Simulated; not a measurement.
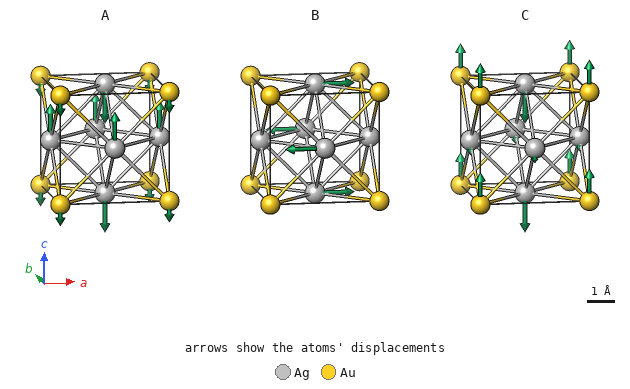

Modes of crystalline Ag₃Au, space group Pm-3m (No. 221), at the zone centre (one member of each degenerate set). Displacements are drawn as green arrows; their common scale and sign are arbitrary. A ball-and-stick model of the cell of the calculation, seen slightly off an axis.

Level of theory: DFT PBE, scalar-relativistic, plane waves, PAW.

The frequencies depend somewhat on the k-mesh and the smearing.

Which are infrared-active and which Raman-active?

A is T₁u, infrared-active by symmetry (154 cm⁻¹). B is T₂u, silent by symmetry (neither infrared- nor Raman-active) (105 cm⁻¹). C is T₁u, infrared-active by symmetry (93 cm⁻¹). The crystal has a centre of inversion, so no mode is both. In a metal the free carriers screen the infrared response.

Timing: the PBE phonon run behind this needed 11 min (wall time) on 2 threads of AMD EPYC 7R43 (Zen 3), with a peak memory of 1.8 GiB. The host was shared, and the program was a development build.
